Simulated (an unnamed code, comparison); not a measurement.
System: WP₂ (alpha, monoclinic OsGe2-type), space group C2/m (No. 12).

Method: density functional and related methods for the ideal system with static nuclei, beside a published experiment (unnamed code).

method PBEsol; wave cutoff 420 eV; k mesh 12x12x6.

The measurement: single-crystal X-ray diffraction; bulk crystal.

Predict the comparison of calculated and measured values of the lattice constant. The cases: a; b; c.

The mean deviation, computed less measured, is −0.018 Å and the mean absolute deviation 0.018 Å; every computed value is too low. The largest miss is that of a: 8.464 computed against 8.490 Å measured. The values, computed (measured): a 8.464 (8.490); b 3.151 (3.162); c 7.439 (7.456).

| value | computed lattice constant (Å) | measured |
| --- | --- | --- |
| a | 8.464 | 8.490 |
| b | 3.151 | 3.162 |
| c | 7.439 | 7.456 |

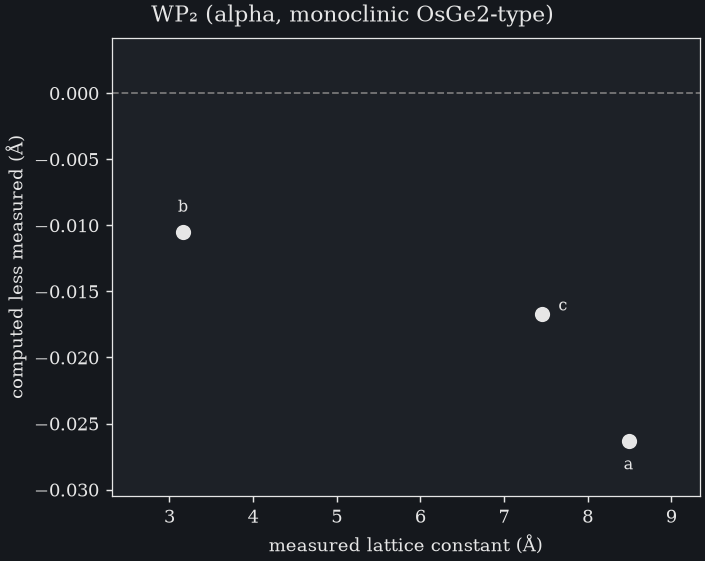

The deviations are plotted against the measured values.

Notes kept with the whole set of runs made for this paper; some concern runs or levels that aren't shown here:
- Cells, moduli and phonons were computed without spin-orbit coupling.
- The levels differ in their occupations: smearing of 0.1 eV for LDA; smearing of 0.15 eV for PBEsol.
- Plain PBE (with or without D3, U or spin-orbit coupling) is not among the levels shown.
- r2SCAN is not among the levels shown.

Wall-clock times with 6 atoms in the input, where recorded: LDA single point, 5.7 s on 4 threads of Intel Xeon at 2.5 GHz (Skylake/Cascade Lake); PBEsol cell relaxation, 34 s on 4 threads of Intel Xeon 6975P-C (Granite Rapids); LDA cell relaxation, 2.2 min on 4 threads of Intel Xeon at 2.5 GHz (Skylake/Cascade Lake). This isn't a like-for-like benchmark. The hosts were shared, and the unnamed code was a development build.
